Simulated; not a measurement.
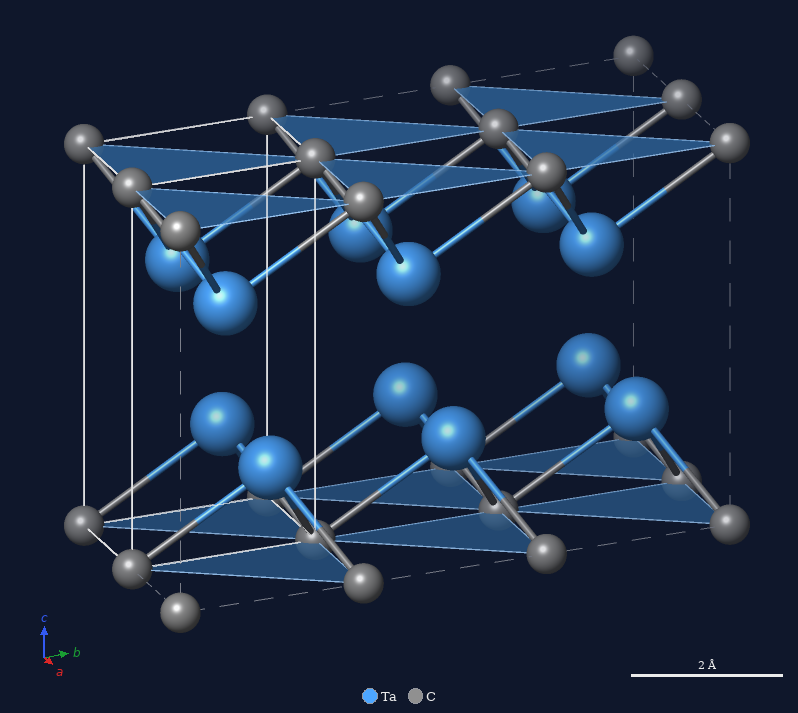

This polyhedral model is shown slightly off an axis. The solid box is one conventional unit cell, and 2×3×1 cells are shown.

Ta₂C, space group P-3m1 (No. 164), a = 3.25 Å, b = 3.25 Å, c = 5.17 Å, α = 90.00°, β = 90.00°, γ = 120.00°.

Method used: DFT PBEsol, scalar-relativistic, plane waves, PAW. It ran with plane-wave cutoff 420 eV, 18×18×10 k-mesh, Gaussian smearing of 0.15 eV, no spin polarisation.

Classify it as metallic or gapped, with the value.

No gap: in this calculation bands cross the Fermi level.

What is the pressure at this volume?

The computed pressure is -31.3 GPa (stretched: it would shrink). The stress isn't hydrostatic: its largest component is 32.1 GPa in size.

Provenance: a measured structure from the Crystallography Open Database. The cell was then strained or its atoms displaced on purpose. The program was used for an electronic-structure calculation on it.

At this level of theory the run's own cell isn't at rest (stretched, at -31 GPa and forces up to 1.0 eV/Å), so its distances can differ from those at equilibrium, the more so the softer the solid.

Cost: the PBEsol single point behind this (3 atoms in its input) took 2.5 s on 2 threads of AMD EPYC 9R45 (Zen 5), with a peak memory of 0.56 GiB. Launch command: `dft run input.yaml --threads 2 --pin off --max-ram 5120MiB --backend cpu --events-out ev --progress --plain --runs-dir out`. The host was shared with other jobs. The program was a development build.
